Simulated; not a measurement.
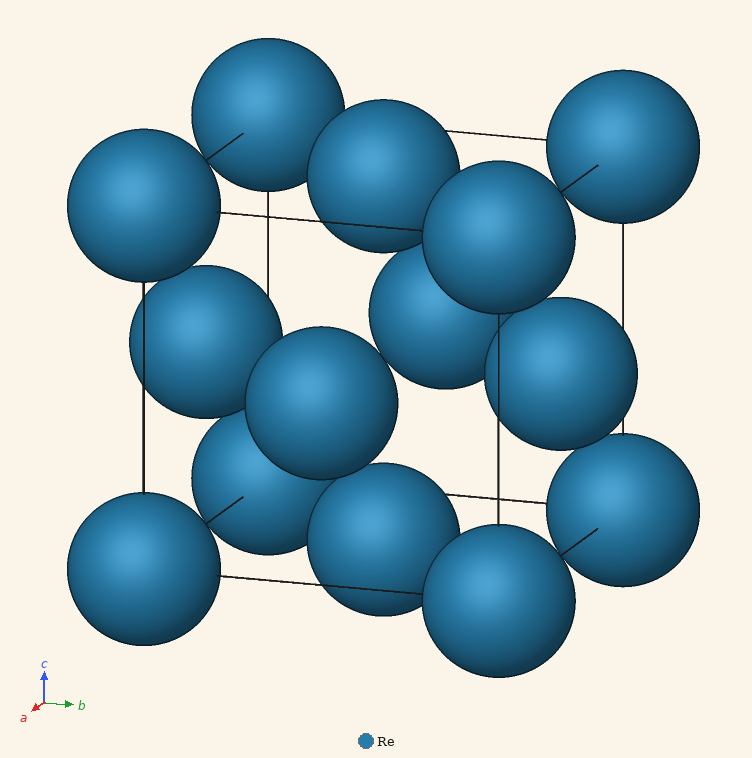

Spheres-only drawing of the structure, looking slightly off an axis. The frame is the conventional unit cell; atoms at its boundary are shown with their periodic copies.

Re, face-centred cubic (Cu type), space group Fm-3m (No. 225), a = 3.915 Å, b = 3.915 Å, c = 3.915 Å, α = 90.00°, β = 90.00°, γ = 90.00°. The structure was taken from a structure as deposited in the Crystallography Open Database. Earlier steps of the study may have refined or changed the cell and positions. An electronic-structure calculation with the program was run on it.

This one geometry was computed with an electronic-structure code (DFT, plane waves, PAW) at four levels of theory: PBE with spin-orbit coupling, PBE, r2SCAN and LDA.

Q: Which level gives the highest pressure at this volume, and what does that say about its equilibrium volume?

A: Highest: PBE with spin-orbit coupling (0.4 GPa) and PBE (0.0 GPa), which points to the largest equilibrium volume. Lowest, with the smallest volume: LDA (-15.5 GPa). Levels within 0.5 GPa of each other can't be told apart.

Q: How does the band gap change with the level of theory?

A: All levels give a metal.

Q: Collect the results in a table.

A:
| level | cutoff (eV) | k-mesh of the run's cell | gap (eV) | pressure (GPa) |
| --- | --- | --- | --- | --- |
| PBE with spin-orbit coupling | 420 | 18×18×18 | metal | 0.4 |
| PBE | 420 | 18×18×18 | metal | 0.0 |
| r2SCAN | 500 | 18×18×18 | metal | -6.3 |
| LDA | 420 | 18×18×18 | metal | -15.5 |

Gaps are taken on the k-mesh or band path of each run.

Wall times: LDA single point, 7.3 s; PBE single point with spin-orbit coupling, 8.8 s; PBE single point, 11 s; r2SCAN single point, 12 s. They ran on one thread of Arm Neoverse V1 or Intel Xeon 6975P-C (Granite Rapids). Launch command: `dft run input.yaml --threads 1 --pin off --max-ram 2560MiB --backend cpu --events-out ev --progress --plain --runs-dir out`. This isn't a like-for-like benchmark. The hosts were shared, so the times are rough. The program was a development build.
